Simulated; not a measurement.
A structure file:

```
CELL_PARAMETERS angstrom
6.63485 0.00031 -0.00007
0.00031 6.62995 -0.00055
-0.00007 -0.00055 6.62930
ATOMIC_POSITIONS crystal
Sb 0.49998 0.49998 0.00000
Sb 0.99998 0.99998 0.00000
In 0.25000 0.25000 0.25000
Sb 0.99998 0.49998 0.50000
In 0.75000 0.75000 0.25000
In 0.75000 0.25000 0.75000
Sb 0.49998 0.99998 0.50000
In 0.25000 0.75000 0.75000
```

> What would you see if this were drawn?

Chemical formula InSb. Within 0.01 Å the space group is F-43m (No. 216), face-centred cubic: zinc blende (sphalerite type). It has 8 atoms to the cell (4 In, 4 Sb). About every Sb there are four In in a tetrahedral arrangement at 2.87 Å. Each In atom has four Sb in a tetrahedral arrangement at 2.87 Å around it. The bonds build a three-dimensional framework.

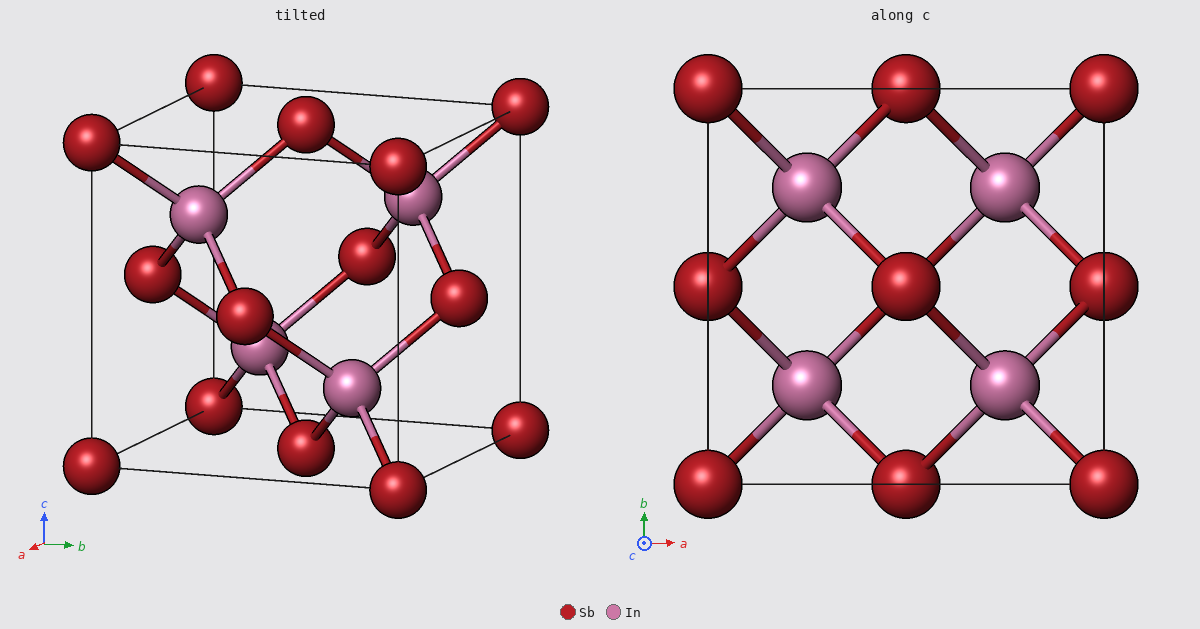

This ball-and-stick model is shown slightly off an axis and along the c axis. The frame is the drawn cell (a repeat of the simulation cell); atoms at its boundary are shown with their periodic copies.

The model was built from a structure as deposited in the Crystallography Open Database. The final geometry of a relaxation with the program, DFT PBE, scalar-relativistic, plane waves, PAW is shown.

Time and hardware: the PBE cell relaxation behind this (2 atoms in its input) took 2.9 min of wall time on 2 threads of AMD EPYC 7R43 (Zen 3), with a peak memory of 1 GiB. Launch command: `dft run input.yaml --threads 2 --pin off --max-ram 5120MiB --backend cpu --events-out ev --progress --plain --runs-dir out`. The host was shared, and the program was a development build.
